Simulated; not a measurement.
# Single-point calculation, with input and output: YZn₁₅Se₃₂ (part 2 of 2)

The same run, continued: YZn₁₅Se₃₂ (defect cell, 48 atoms in the cell); DFT PBE, scalar-relativistic, plane waves, PAW, spin-polarised; cutoff 420 eV, 1×1×1 k-mesh, Gaussian smearing of 0.05 eV, collinear spins. The structure derives from a Materials Project entry.

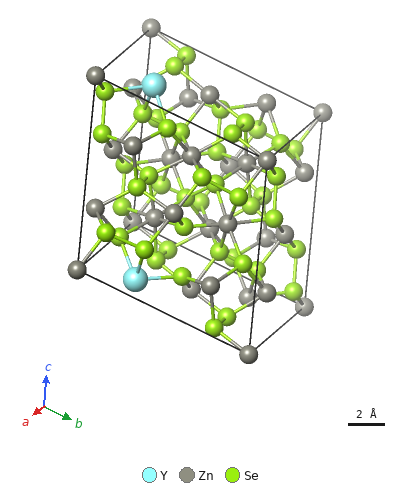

The structure (ball-and-stick view of the cell of the calculation, seen slightly off an axis). An atom can appear more than once, as a periodic image.

### Output, continued
```
  k-point 0 ↑: bands = ["-39.1427", "-39.1412", "-39.1393", "-39.1329", "-39.1328", "-39.1327", "-39.1260", "-39.1250", "-39.0806", "-39.0734", ... 213 levels left out ..., "2.1759", "2.1774", "2.1835", "2.1952", "2.2151", "2.2272", "2.2325", "2.2351", "2.2410", "2.2421", "2.2489", "2.2538", "2.2554", "2.2590", "2.2645", "2.2673", "2.2713", "2.2721", "2.2753", "2.2803", "2.2856", "2.2863", "2.2895", "2.2923", "2.2931", "2.2970", "2.2975", "2.2997", "2.3010",
      "2.3054", "2.3071", "2.3111", "2.3127", "2.3135", "2.3195", "2.3207", "2.3220", "2.3256", "2.3269", "2.3317", "2.3338", "2.3365", "2.3409", "2.3460", "2.3519", "2.3579", "2.3723", "2.3912", "3.2652", "3.2722", "3.2848", "3.2916", "3.2962", "3.3064", "3.3356", "3.3560", "3.3661", "3.4177", "3.4832", "3.5448", "3.9156", "3.9636", "4.2220", "4.2473", "4.2774", "4.3016", "4.5469", "4.7131", "4.8040",
      "4.8395", "4.8583", "4.8673", "4.8914", "4.8973", "4.9134", "4.9306", "4.9473", "4.9570", "4.9710", "4.9879", "5.0500", "5.1536", "5.4183", "5.4792", "5.7851", "5.8497", "5.9860", "6.0265", "6.0321", "6.0695", "6.0837", "6.1168", "6.1323", "6.1580", "6.2345", "6.3985", "6.4282", "6.5046", "6.5982", "7.0098", "7.0351", "7.2953", "7.3173", "7.3226", "7.3479", "7.3664", "7.3961", "7.4027", "7.4608",
      "7.4664", "7.5003", "7.5328", "7.5398", "7.5969", "7.5988", "7.6134", "7.6530", "7.6712", "7.7250", "7.7966", "7.8262", "7.8553", "7.9238", "8.2411", "8.2708", "8.3130", "8.9722", "8.9763", "9.3491", "10.0324", "10.0941", "10.1110", "10.2263", "10.2560", "10.2787", "10.2978", "10.3181", "10.3416", "10.3459", "10.3755", "10.3930", "10.6192", "11.0997", "11.1193", "11.1496", "11.2023", "11.2918", "11.5702", "11.6805",
      "11.7212", "11.7297", "11.7643", "11.7807", "11.8002", "11.8461", "11.8865", "12.1572", "12.4870", "12.5132", "13.0681", "13.4945", "13.5073", "13.5746", "13.6168", "13.8014", "13.8745", "13.9067", "14.1408", "14.2357", "14.2619", "14.2955", "14.3221", "14.3471", "14.3810", "14.4097", "14.4578", "14.5117", "14.6575", "14.7084", "14.7643", "14.7722", "14.8018", "14.8237", "14.8603", "14.8791", "14.8971", "14.9522", "15.0743", "15.1462",
      "15.2094", "15.2339", "15.2992", "15.5220", "15.5328", "15.5858", "15.6373", "15.7859", "15.8429", "15.8605", "15.9827"]
  k-point 0 ↓: bands = ["-39.1414", "-39.1409", "-39.1381", "-39.1320", "-39.1320", "-39.1318", "-39.1254", "-39.1242", "-39.0804", "-39.0729", ... 213 levels left out ..., "2.1792", "2.1803", "2.1880", "2.1975", "2.2173", "2.2285", "2.2338", "2.2366", "2.2430", "2.2435", "2.2499", "2.2556", "2.2566", "2.2601", "2.2659", "2.2686", "2.2729", "2.2735", "2.2768", "2.2824", "2.2877", "2.2881", "2.2913", "2.2936", "2.2947", "2.2985", "2.2988", "2.3011", "2.3020",
      "2.3071", "2.3084", "2.3125", "2.3145", "2.3156", "2.3208", "2.3225", "2.3237", "2.3275", "2.3300", "2.3331", "2.3358", "2.3383", "2.3432", "2.3486", "2.3535", "2.3592", "2.3743", "2.3940", "3.2704", "3.2776", "3.2907", "3.2968", "3.3017", "3.3102", "3.3442", "3.3613", "3.3813", "3.4271", "3.5104", "3.5590", "3.9251", "3.9707", "4.2359", "4.2568", "4.2882", "4.3134", "4.5563", "4.7183", "4.8184",
      "4.8468", "4.8670", "4.8761", "4.8993", "4.9043", "4.9217", "4.9389", "4.9549", "4.9652", "4.9789", "4.9953", "5.0773", "5.1621", "5.4946", "5.5836", "5.7992", "5.8659", "5.9956", "6.0410", "6.0437", "6.0736", "6.0955", "6.1274", "6.1469", "6.1765", "6.2671", "6.4336", "6.4783", "6.5703", "6.6407", "7.0290", "7.0597", "7.3070", "7.3261", "7.3462", "7.3596", "7.3832", "7.4070", "7.4140", "7.4703",
      "7.4853", "7.5096", "7.5460", "7.5540", "7.6043", "7.6134", "7.6211", "7.6659", "7.6881", "7.7523", "7.8126", "7.8465", "7.8913", "7.9587", "8.2517", "8.2857", "8.3255", "8.9816", "8.9887", "9.7938", "10.0419", "10.1033", "10.1197", "10.2339", "10.2683", "10.2863", "10.3048", "10.3311", "10.3562", "10.3610", "10.3847", "10.4100", "10.6341", "11.1296", "11.1429", "11.1636", "11.2128", "11.3332", "11.5871", "11.7023",
      "11.7277", "11.7410", "11.7729", "11.7913", "11.8112", "11.8568", "11.9029", "12.1790", "12.5048", "12.5484", "13.0822", "13.5062", "13.5194", "13.5855", "13.6313", "13.8129", "13.8846", "13.9154", "14.1520", "14.2441", "14.2690", "14.3042", "14.3299", "14.3597", "14.3865", "14.4198", "14.4695", "14.5301", "14.6699", "14.7179", "14.7765", "14.7851", "14.8188", "14.8354", "14.8738", "14.8904", "14.9219", "14.9744", "15.0875", "15.1544",
      "15.2200", "15.2541", "15.3149", "15.5413", "15.5448", "15.5991", "15.6479", "15.7942", "15.8523", "15.8682", "16.0053"]
--- Löwdin populations: 48 sites ---
  site symbol       q [e]    m [muB]
     0      Y     10.2922     0.0443
     1     Zn     10.7761     0.0050
     2     Zn     10.7760     0.0091
     3     Zn     10.7631    -0.0005
     4     Zn     10.7713    -0.0003
     5     Zn     10.7711    -0.0003
     6     Zn     10.7707    -0.0002
     7     Zn     10.7694    -0.0003
     8     Zn     10.7636    -0.0017
     9     Zn     10.7619    -0.0010
    10     Zn     10.7747     0.0021
    11     Zn     10.7756     0.0033
    12     Zn     10.7767     0.0046
    13     Zn     10.7642     0.0008
    14     Zn     10.7784     0.0062
    15     Zn     10.7627    -0.0001
    16     Se     16.4937     0.0040
    17     Se     16.4922     0.0044
    18     Se     16.4772     0.0049
    19     Se     16.4887     0.0017
    20     Se     16.4836     0.0028
    21     Se     16.5743     0.3370
    22     Se     16.4757     0.0094
    23     Se     16.4812     0.0036
    24     Se     16.4738     0.0088
    25     Se     16.4819     0.0022
    26     Se     16.3820     0.0008
    27     Se     16.4691     0.0088
    28     Se     16.3837     0.0012
    29     Se     16.4729     0.0063
    30     Se     16.4870     0.0067
    31     Se     16.4681     0.0066
    32     Se     16.4881     0.0010
    33     Se     16.4768     0.0052
    34     Se     16.4924     0.0024
    35     Se     16.4925     0.0046
    36     Se     16.4835     0.0052
    37     Se     16.6964     0.4316
    38     Se     16.3932     0.0043
    39     Se     16.4847     0.0029
    40     Se     16.3809     0.0016
    41     Se     16.4824     0.0080
    42     Se     16.4589     0.0068
    43     Se     16.4850     0.0030
    44     Se     16.4846     0.0062
    45     Se     16.4767     0.0014
    46     Se     16.3748     0.0050
    47     Se     16.4722     0.0043
  spilling = 0.005611 (of n_electrons = 703.000000)
--- Bader charges: 48 sites ---
  site symbol  charge [e]  shift [e]    m [muB]
     0      Y      1.8425     0.0000     0.0259
     1     Zn      0.7776     0.0031     0.0051
     2     Zn      0.7757     0.0030     0.0083
     3     Zn      0.7859     0.0030     0.0008
     4     Zn      0.7799     0.0030    -0.0004
     5     Zn      0.7798     0.0031    -0.0002
     6     Zn      0.7788     0.0031    -0.0001
     7     Zn      0.7873     0.0030     0.0004
     8     Zn      0.7836     0.0029     0.0007
     9     Zn      0.7863     0.0031     0.0002
    10     Zn      0.7782     0.0031     0.0023
    11     Zn      0.7758     0.0030     0.0037
    12     Zn      0.7754     0.0031     0.0046
    13     Zn      0.7844     0.0030     0.0020
    14     Zn      0.7738     0.0031     0.0060
    15     Zn      0.7828     0.0030     0.0016
    16     Se     -0.4066     0.0016     0.0045
    17     Se     -0.3931     0.0016     0.0060
    18     Se     -0.3840     0.0015     0.0143
    19     Se     -0.3903     0.0016     0.0021
    20     Se     -0.3890     0.0015     0.0038
    21     Se     -0.7074     0.0009     0.3333
    22     Se     -0.3889     0.0016     0.0092
    23     Se     -0.3868     0.0015     0.0041
    24     Se     -0.3868     0.0015     0.0085
    25     Se     -0.3819     0.0015     0.0022
    26     Se     -0.5201     0.0010     0.0021
    27     Se     -0.3751     0.0015     0.0171
    28     Se     -0.5234     0.0010     0.0025
    29     Se     -0.3886     0.0015     0.0076
    30     Se     -0.3901     0.0015     0.0070
    31     Se     -0.3747     0.0015     0.0148
    32     Se     -0.3966     0.0016     0.0019
    33     Se     -0.3814     0.0015     0.0139
    34     Se     -0.3940     0.0016     0.0037
    35     Se     -0.3987     0.0016     0.0046
    36     Se     -0.3896     0.0016     0.0060
    37     Se     -0.5396     0.0013     0.4002
    38     Se     -0.5293     0.0010     0.0066
    39     Se     -0.3904     0.0016     0.0034
    40     Se     -0.5275     0.0010     0.0028
    41     Se     -0.3881     0.0015     0.0083
    42     Se     -0.3730     0.0015     0.0159
    43     Se     -0.3850     0.0015     0.0044
    44     Se     -0.3850     0.0015     0.0080
    45     Se     -0.3786     0.0015     0.0017
    46     Se     -0.5176     0.0010     0.0133
    47     Se     -0.3864     0.0016     0.0050
  estimated error of the sums over rays = 5.1e-4 e
```

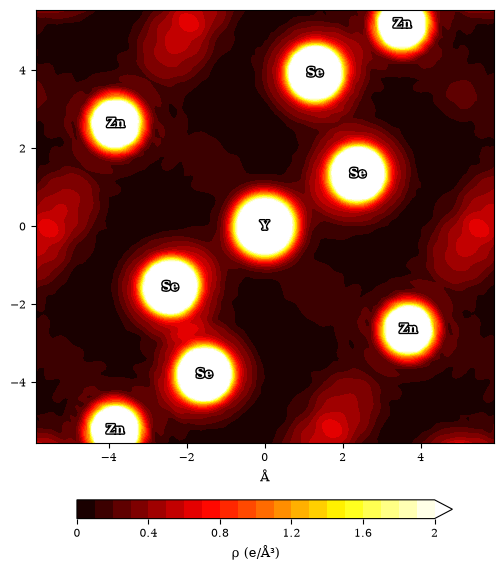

Valence electron density on the (100) plane of the calculation cell. The section cuts through Y, Zn and Se sites. Se–Se (2.40 Å): ρ at the midpoint is about 0.66 e/Å³. Zn–Se (2.56 Å): ρ is about 0.44 e/Å³ halfway, with its minimum of 0.31 e/Å³ about 1.1 Å from Zn. Y–Se (2.74 Å): ρ is about 0.35 e/Å³ halfway. Zn–Se (2.70 Å): ρ at the midpoint is about 0.3 e/Å³. Away from the nuclei the density in this plane falls to 0.009 e/Å³ at its lowest. The fields are those of the smooth PAW valence density.

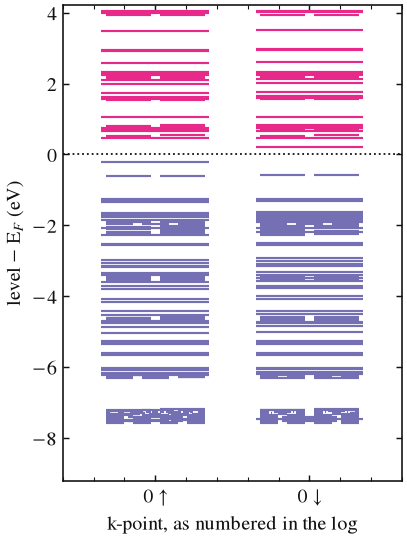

Kohn–Sham levels near the Fermi level (dotted) at the few k-points that the log prints; levels within 0.02 eV of each other stand side by side. Among these points the highest filled and lowest empty levels are 0.44 eV apart, which is the gap on the mesh.

The run was set up as follows.

### Input file
```yaml
crystal:
  lattice:
    - [-6.374129, 6.374129, 6.374129]
    - [6.374129, -6.374129, 6.374129]
    - [6.374129, 6.374129, -6.374129]
  atoms:
    - { symbol: "Y", position: [0.7526064925, 0.258197375, 0.0023677923], spin: 0.2 }
    - { symbol: Zn, position: [0.2517013111, 0.7527408442, 0.0027896327] }
    - { symbol: Zn, position: [0.2486225001, 0.2472427136, 0.4967021179] }
    - { symbol: Zn, position: [0.7506469318, 0.742247435, 0.4991214361] }
    - { symbol: Zn, position: [0.7546889968, -0.0028001318, 0.2558420329] }
    - { symbol: Zn, position: [0.2569021636, 0.502917077, 0.2491978977] }
    - { symbol: Zn, position: [0.244116673, -0.0016324727, 0.7504670703] }
    - { symbol: Zn, position: [0.7444059311, 0.5026611238, 0.7439035711] }
    - { symbol: Zn, position: [0.5052677588, 0.2622900385, 0.260743] }
    - { symbol: Zn, position: [-0.0025961962, 0.7488744685, 0.2440961938] }
    - { symbol: Zn, position: [0.0049691099, 0.2455391307, 0.7469709379] }
    - { symbol: Zn, position: [0.4905075618, 0.741756412, 0.7469752425] }
    - { symbol: Zn, position: [0.0070027037, 0.0008253688, 0.0018649816] }
    - { symbol: Zn, position: [0.4997239561, 0.5022957626, -0.0034114049] }
    - { symbol: Zn, position: [0.4990468483, -0.0068173512, 0.4928359269] }
    - { symbol: Zn, position: [-0.0063432245, 0.5052671125, 0.5099738759] }
    - { symbol: Se, position: [0.1426462734, 0.2501974678, 0.0011985466] }
    - { symbol: Se, position: [0.6434018932, 0.7560691967, 0.0001271911] }
    - { symbol: Se, position: [0.6395159429, 0.245483858, 0.5041218712] }
    - { symbol: Se, position: [0.1363132457, 0.7473091377, 0.4953242929] }
    - { symbol: Se, position: [0.2531845955, 0.0030089934, 0.1422424306] }
    - { symbol: Se, position: [0.746404145, 0.5144704128, 0.1280964849], spin: 0.21 }
    - { symbol: Se, position: [0.7512603076, -0.0041180308, 0.6370283196] }
    - { symbol: Se, position: [0.2442472575, 0.4994306697, 0.6403489079] }
    - { symbol: Se, position: [0.0017089579, 0.1396543288, 0.2519687195] }
    - { symbol: Se, position: [0.5011918939, 0.6395388167, 0.24930413] }
    - { symbol: Se, position: [0.483069921, 0.1336804222, 0.7344638901], spin: 0.2 }
    - { symbol: Se, position: [0.0031765951, 0.6457734972, 0.7591790312] }
    - { symbol: Se, position: [0.602148592, 0.1038842754, 0.1168302159], spin: 0.2 }
    - { symbol: Se, position: [0.1112743433, 0.6091447455, 0.1094170867] }
    - { symbol: Se, position: [0.1090304537, 0.108224403, 0.6079674505] }
    - { symbol: Se, position: [0.6038252735, 0.6098652956, 0.611107674] }
    - { symbol: Se, position: [0.3620474751, 0.2520916991, 0.0023210078] }
    - { symbol: Se, position: [0.8588589806, 0.7521178928, -0.0050687241] }
    - { symbol: Se, position: [0.8572266977, 0.247835857, 0.499139311] }
    - { symbol: Se, position: [0.3579875256, 0.7502832356, 0.5002396785] }
    - { symbol: Se, position: [0.2473036663, -0.0047170595, 0.3547850737] }
    - { symbol: Se, position: [0.7505682694, 0.499979781, 0.3788256235], spin: 0.26 }
    - { symbol: Se, position: [0.7511395003, -0.0117737312, 0.851841891], spin: 0.2 }
    - { symbol: Se, position: [0.2531706908, 0.5016988514, 0.8612009682] }
    - { symbol: Se, position: [0.0161221849, 0.3678438333, 0.2682837521], spin: 0.2 }
    - { symbol: Se, position: [0.5012391278, 0.8571387972, 0.2485705226] }
    - { symbol: Se, position: [0.4933080572, 0.3574331805, 0.7408288611] }
    - { symbol: Se, position: [0.0017685191, 0.8598793607, 0.7505821619] }
    - { symbol: Se, position: [0.3892648121, 0.3913689886, 0.3916547841] }
    - { symbol: Se, position: [0.8914739775, 0.887947906, 0.3917906999] }
    - { symbol: Se, position: [0.901020174, 0.3973321103, 0.8785561721], spin: 0.2 }
    - { symbol: Se, position: [0.3888736159, 0.8908584171, 0.8896794018] }
magnetization:
  spin_polarized: true
basis:
  ecutwfc: 420
  fft_grid_basis: typed
kpoints:
  mp_grid: { grid: [1, 1, 1] }
hamiltonian:
  xc: pbe
  pseudopotentials: { kind: paw }
scf:
  occupations: { method: gaussian, width: 0.05 }
output:
  forces: true
  stress: false
  eigenvalues: true
  bader: true
  write_density: true
  volumetric_format: npy
  populations: true
```

Launch command:
```bash
dft run input.yaml --threads 8 --pin off --max-ram 16384MiB --backend cpu --events-out ev --progress --plain --runs-dir out
```

### Key numbers

```json
{"quantity": "outcome", "value": "converged"}
{"quantity": "electrons treated", "value": "703"}
{"quantity": "free energy", "value": "−228662.0155 eV"}
{"quantity": "Fermi energy", "value": "9.571 eV"}
{"quantity": "gap on the k-point mesh", "value": "0.44 eV"}
{"quantity": "net moment of the cell", "value": "1.00 μB"}
{"quantity": "integrated absolute moment", "value": "1.12 μB"}
{"quantity": "largest force (length of the vector)", "value": "0.022 eV/Å"}
{"quantity": "hardware", "value": "8 threads of Arm Neoverse V2, 24 GiB of memory available, shared host"}
{"quantity": "wall time", "value": "72 s (CPU time 9.3 min)"}
{"quantity": "peak memory", "value": "2.7 GiB"}
```

### Remarks

The program warns: no lower state was ruled out. The mesh needn't hold the band edges, so the true gap of this method can differ. The k-point mesh may be coarse for a cell of this size, so the results may not be converged.
